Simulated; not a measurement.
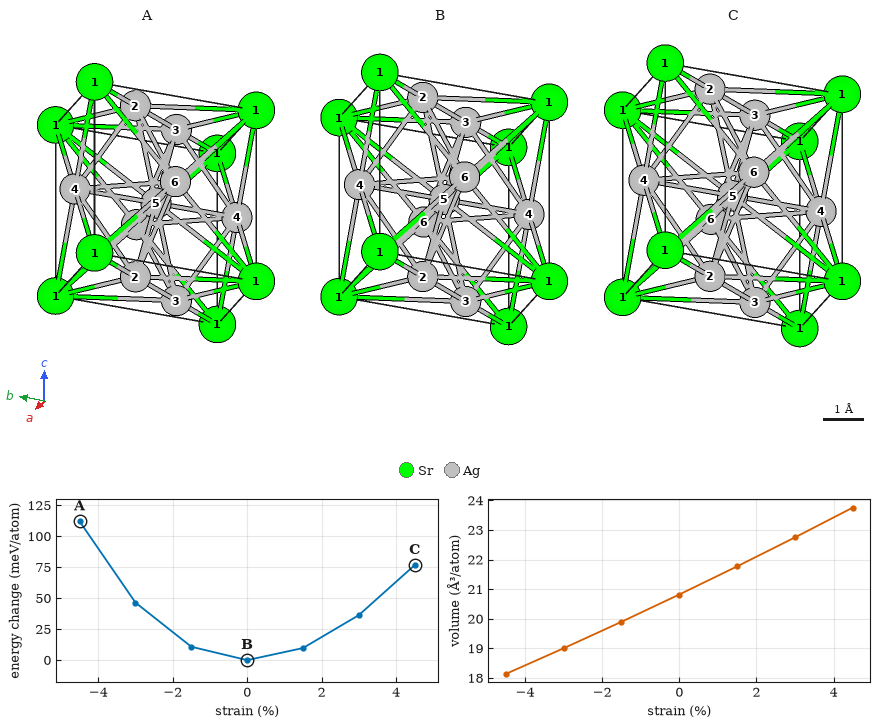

Members of a series of calculations on solid SrAg5 (set up in P6/mmm), marked on the first curve. The picture is a ball-and-stick view of the cell of the calculation, seen from a free direction.

Computed with an electronic-structure code, DFT PBEsol, scalar-relativistic, plane waves, PAW. Set-up: plane-wave cutoff 420 eV; k-point mesh 6 × 6 × 8; occupations gaussian; smearing width 0.1 eV; no spin polarisation.

**Describe the series.**

Equal strain along all axes, cell held, atoms relaxed. A (strain −4.5 %): energy change 112 meV/atom, volume 18.14 Å³ per atom. B (strain 0.0 %): energy change 0.0 meV/atom, volume 20.82 Å³ per atom. C (strain 4.5 %): energy change 76.7 meV/atom, volume 23.76 Å³ per atom. The rest compares A with C. Cell: a = b 5.349 → 5.853 Å (+9.4 %), c 4.391 → 4.805 Å (+9.4 %). Volume +31.0 %. Among the bonded contacts that change: Ag–Sr 3.460 → 3.786 Å, Ag–Sr 3.088 → 3.379 Å, Ag–Ag 3.088 → 3.379 Å.

Timing: 7 of the runs behind this (PBEsol single point; inputs of 6 atoms) took 14 to 23 s of wall time each (median 15 s), on one thread of Arm Neoverse V2. The hosts were shared, and the program was a development build.
